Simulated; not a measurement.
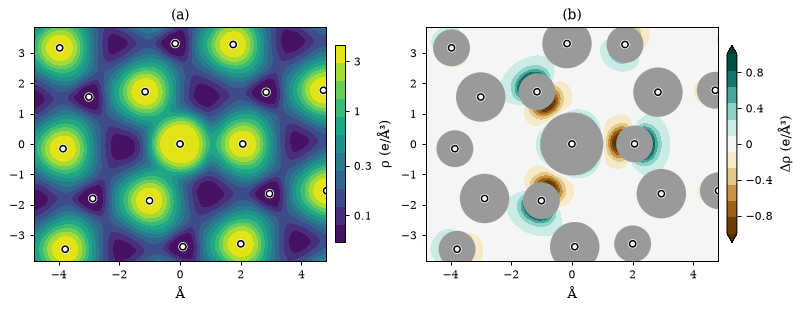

A point defect in AlN, in a 48-site supercell (relaxed): (a) valence pseudo-density and (b) its difference from the perfect crystal, on a plane through the defect site (centre) and two of its neighbours; periodic copies of the defect may show near the edges. Circles mark nuclei; grey discs cover the cores in (b).

Host space group P6_3/mmc; k mesh 2×2×2, Gaussian smearing of 0.05 eV; spin-polarised. The host cell comes from a database of computed structures, not from a measurement. Periodic copies of the defect are only 7.1 Å apart, so its states may overlap. The defect started at one place with small seeded moments; other sites and spin states weren't tried.

Method: DFT PBE, scalar-relativistic, plane waves, PAW.

Which defect is it: interstitial Li, a nitrogen vacancy or Zr on an aluminium site?

Zr on an aluminium site: the site holds an atom whose density differs from that of its host twins. Counted by group (filled d shells left out), the cell holds 1 valence electron more than the perfect one, and a moment of 1.0 μB.

Time and hardware: 3 timed runs behind this (inputs of 48 atoms) took 4.9 s to 3.8 min of wall time each, on 4 threads of Arm Neoverse V1. Launch command: `dft run input.yaml --threads 4 --pin off --max-ram 10240MiB --backend cpu --events-out ev --progress --plain --runs-dir out`. The machines were shared, so the times are rough. The program was a development build.
